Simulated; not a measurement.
A periodic structure is given below.

```xyz
4
Lattice="3.8310 0.0000 0.0000 0.0000 3.8310 0.0000 0.0000 0.0000 5.9630" Properties=species:S:1:pos:R:3 pbc="T T T"
Sn    0.0000    0.0000    0.0000
P     0.0000    0.0000    2.5522
Sn    1.9155    1.9155    2.9815
P     1.9155    1.9155    5.5337
```

**Characterise the structure given above.**

The formula is SnP. The symmetry is that of I4mm (No. 107), on a body-centred tetragonal lattice. Content of the cell: 2 Sn, 2 P (Z = 2). The neighbours of Sn are five P in a distorted square pyramidal arrangement at 2.55 to 2.74 Å. The coordination shell of P holds five Sn in a distorted square pyramidal arrangement at 2.55 to 2.74 Å. The bonds build a three-dimensional framework.

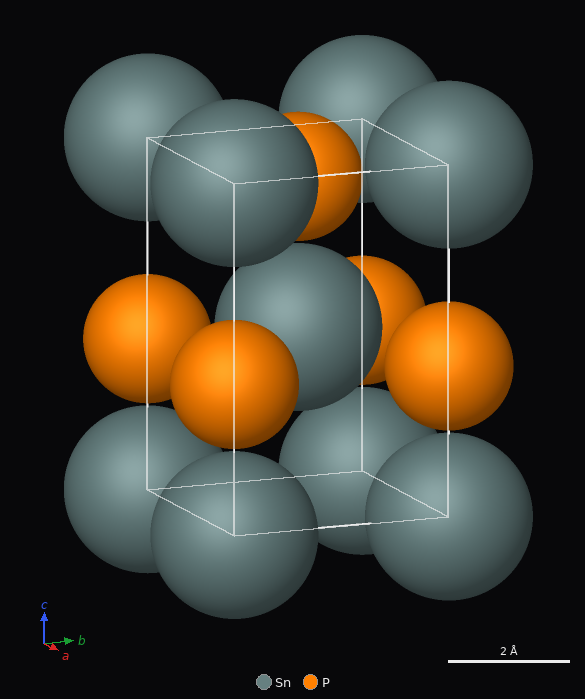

The crystal in a space-filling representation, seen slightly off an axis. Atoms at the boundary of the conventional unit cell (the box) are drawn once for each face, edge or corner they touch. Colours: tin teal, phosphorus orange.

The cell started as a structure as deposited in the Crystallography Open Database. Earlier steps of the study may have refined or changed the cell and positions. The program was used for an electronic-structure calculation on it.

Run time: the PBE single point behind this (2 atoms in its input) took 4.6 s of wall time on 4 threads of Arm Neoverse N1, with a peak memory of 0.42 GiB. The command was `dft run input.yaml --threads 4 --pin off --max-ram 9216MiB --backend cpu --events-out ev --progress --plain --runs-dir out`. The host was shared, so the time is rough. The program was a development build.
